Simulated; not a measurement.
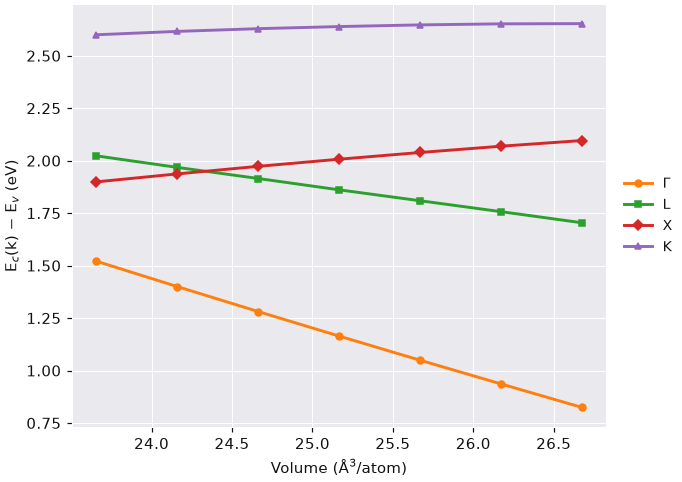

Lowest conduction level at each named k point, counted from the valence-band top at Γ.

System: zincblende InP, space group F-43m, 2 atoms in the primitive cell. The cell is scaled uniformly. r2SCAN, all-electron LAPW, no spin polarisation, no spin-orbit coupling, 8×8×8 k mesh.

Q: How does each level move from 23.66 Å³/atom to 26.68 Å³/atom?

A: Γ falls by 0.70 eV, L falls by 0.32 eV, X rises by 0.20 eV and K rises by 0.05 eV.

Q: What are the deformation potentials dE/d ln V?

A: Straight lines against ln V have slopes of −5.8 eV at Γ, −2.6 eV at L, +1.6 eV at X and +0.4 eV at K.

Q: Which of these conduction levels is lowest, and does that change?

A: The lowest is the one at Γ, over the whole range, so among these points the gap stays direct.

The values:
```
       volume  Γ (eV)  L (eV)  X (eV)  K (eV)  pressure (GPa)
23.66 Å³/atom    1.52    2.02    1.90    2.60             7.1
24.16 Å³/atom    1.40    1.97    1.94    2.62             5.1
24.66 Å³/atom    1.28    1.92    1.97    2.63             3.3
25.17 Å³/atom    1.16    1.86    2.01    2.64             1.7
25.67 Å³/atom    1.05    1.81    2.04    2.65             0.2
26.17 Å³/atom    0.94    1.76    2.07    2.65            −1.0
26.68 Å³/atom    0.82    1.70    2.10    2.65            −2.2
```

Spin-orbit coupling is left out, which matters for In. LDA, GGA and most meta-GGA functionals understate gaps.

Time and hardware: 5 timed runs behind this (r2SCAN single point; inputs of 2 atoms) took 22 to 23 s of wall time each (median 22 s), on one thread of Arm Neoverse N1. Launch command: `dft run input.yaml --threads 1 --pin off --max-ram 3072MiB --backend cpu --events-out ev --progress --plain --runs-dir out`. The hosts were shared with other jobs. The program was a development build.
